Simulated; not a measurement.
Consider SnS.

```yaml
crystal:
  lattice:
    - [6.43233, 0.00000, 0.00000]
    - [0.00000, 0.00000, -6.43233]
    - [0.00000, 6.43233, 0.00000]
  atoms:
    - { symbol: Sn, position: [0.50000, 0.50000, 0.00000] }
    - { symbol: Sn, position: [0.00000, 0.50000, 0.50000] }
    - { symbol: Sn, position: [0.00000, 0.00000, 0.00000] }
    - { symbol: Sn, position: [0.50000, 0.00000, 0.50000] }
    - { symbol: S, position: [0.75000, 0.75000, 0.25000] }
    - { symbol: S, position: [0.25000, 0.75000, 0.75000] }
    - { symbol: S, position: [0.25000, 0.25000, 0.25000] }
    - { symbol: S, position: [0.75000, 0.25000, 0.75000] }
```

Space group F-43m; a structure from a database of computed crystals, not necessarily the ambient phase; changed on purpose from its base cell (strain -0.015 along x and y, -0.015 along z, atoms carried along).

Theory: DFT PBE+D3(BJ), scalar-relativistic, plane waves, PAW.

> Predict the valence pseudo-density and electron localisation function between the atoms.

Sn–S (2.79 Å): ρ at the midpoint is about 0.29 e/Å³; the ELF peaks at about 0.85 in the valence shell of S, 0.8 Å from its nucleus, and drops to about 0.30 between the two atoms.

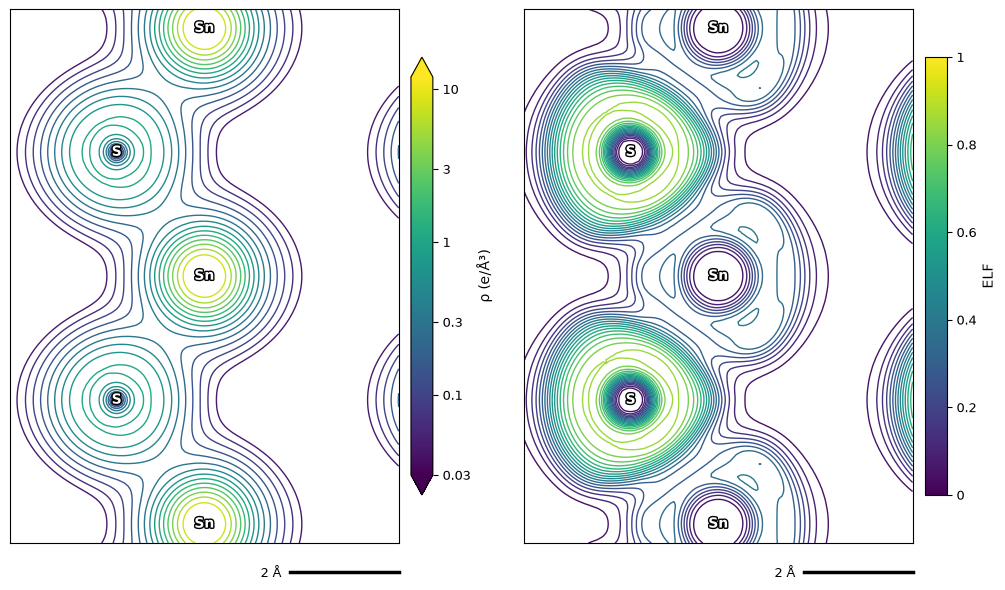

Computed valence pseudo-density and electron localisation function on the (011) plane of the conventional cell, in this order. 

The density is the valence pseudo-density of a PAW calculation; it isn't the true density close to the nuclei.

Cost: the PBE+D3(BJ) single point behind this (2 atoms in its input) needed 6.9 s on one thread of Intel Xeon at 2.7 GHz, with a peak memory of 0.39 GiB. Launch command: `dft run input.yaml --threads 1 --pin off --max-ram 2560MiB --backend cpu --events-out ev --progress --plain --runs-dir out`. The host was shared, so the time is rough. The program was a development build.
